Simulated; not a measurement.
```
Eu Si Zn
1.0
     4.24284    4.24284    0.00000
     4.24284   -4.24284    0.00000
     0.00000    0.00000  -10.22458
Eu Si Zn
4 8 8
Direct
  0.50000 0.50000 0.00000
  0.50000 0.00000 0.50000
  0.00000 0.00000 0.00000
  0.00000 0.50000 0.50000
  0.50000 0.50000 0.38436
  0.50000 0.00000 0.88436
  0.00000 0.00000 0.38436
  0.00000 0.50000 0.88436
  0.50000 0.50000 0.61564
  0.50000 0.00000 0.11564
  0.00000 0.00000 0.61564
  0.00000 0.50000 0.11564
  0.25000 0.75000 0.25000
  0.25000 0.25000 0.75000
  0.75000 0.25000 0.25000
  0.75000 0.75000 0.75000
  0.25000 0.25000 0.25000
  0.25000 0.75000 0.75000
  0.75000 0.75000 0.25000
  0.75000 0.25000 0.75000
```

Space group I4/mmm; a cell that goes back to a database of computed crystals (as listed there, or changed since), not necessarily the ambient phase; no Hubbard U on the f states and no spin–orbit coupling; spin-polarised.

Computed with DFT PBE, scalar-relativistic, plane waves, PAW.

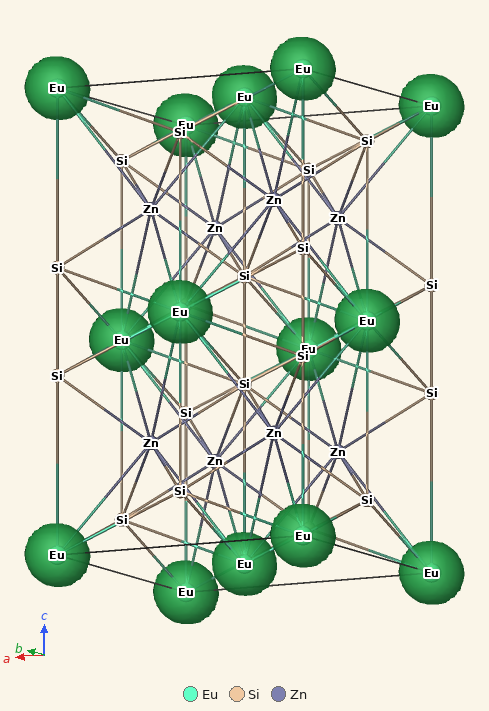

EuZn$_{2}$Si$_{2}$. Isosurface of the spin density at +1 e/Å³ (green), seen at an oblique angle. Sticks mark near contacts.

Question: Where is the spin, and how is it ordered?

Answer: The largest spin moments sit on Eu: +6.8 μB (×4) in one cell of 20 atoms: parallel moments (a ferromagnetic arrangement) in this solution. The cell of the calculation (20 atoms) carries 28.0 μB of net spin moment.

The PBE single point behind this (20 atoms in its input) took 6 s on 8 threads of Arm Neoverse V2, with a peak memory of 1.5 GiB. Command: `dft run input.yaml --threads 8 --pin off --max-ram 14336MiB --backend cpu --events-out ev --progress --plain --runs-dir out`. The host was shared, so the time is rough. The program was a development build.
